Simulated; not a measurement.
```xyz
20
Lattice="2.7669 4.7925 0.0000 -2.7669 4.7925 0.0000 0.0000 3.1950 8.7304" Properties=species:S:1:pos:R:3 pbc="T T T"
Gd    0.0000    9.5850    3.2739
Gd    0.0000    6.3900    7.6391
Gd    0.0000    6.3900    1.0913
Gd    0.0000    3.1950    5.4565
Mn    0.0000    0.0000    0.0000
Mn    0.0000    6.3900    4.3652
Mn    0.0000    9.5850    6.5478
Mn    0.0000    3.1950    2.1826
O    -0.4895   11.1825    7.6391
O    -0.4895    4.7925    3.2739
O    -1.1387    8.3623    7.6391
O     1.6282    6.7648    3.2739
O     1.6282    9.2101    7.6391
O    -1.1387    7.6126    3.2739
O     0.4895    7.9875    5.4565
O     0.4895    1.5975    1.0913
O    -1.6282    6.0151    5.4565
O     1.1387    4.4176    1.0913
O     1.1387    5.1673    5.4565
O    -1.6282    3.5698    1.0913
```

Space group R-3c; spin-polarised.

Method: DFT PBE, scalar-relativistic, plane waves, PAW.

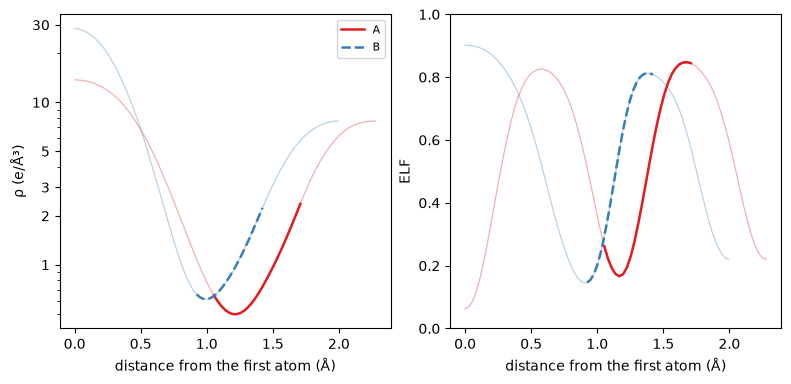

GdMnO3. Valence electron density and ELF along straight lines between neighbouring atoms. Thin, pale parts lie inside the atomic spheres.

Core electrons are frozen (PAW), and the valence fields are smoothed inside the atomic spheres.

### Which curve belongs to which contact (Gd–O and Mn–O)? The first atom named is at distance zero.

Curve A: Gd–O (2.28 Å): ρ is about 0.53 e/Å³ halfway; the ELF peaks at about 0.85 in the valence shell of O, 0.6 Å from its nucleus, and drops to about 0.15 between the two atoms: no localised pair shows between them. Curve B: Mn–O (2.00 Å): the density is about 0.61 e/Å³ at the midpoint; the ELF peaks at about 0.80 in the valence shell of O, 0.6 Å from its nucleus, and is about 0.20 at the midpoint (no shared electron pair shows on this line).

Run time: the PBE single point behind this (20 atoms in its input) took 76 s of wall time on 8 threads of Arm Neoverse V2, with a peak memory of 3.1 GiB. Launch command: `dft run input.yaml --threads 8 --pin off --max-ram 14336MiB --backend cpu --events-out ev --progress --plain --runs-dir out`. The host was shared with other jobs. The program was a development build.
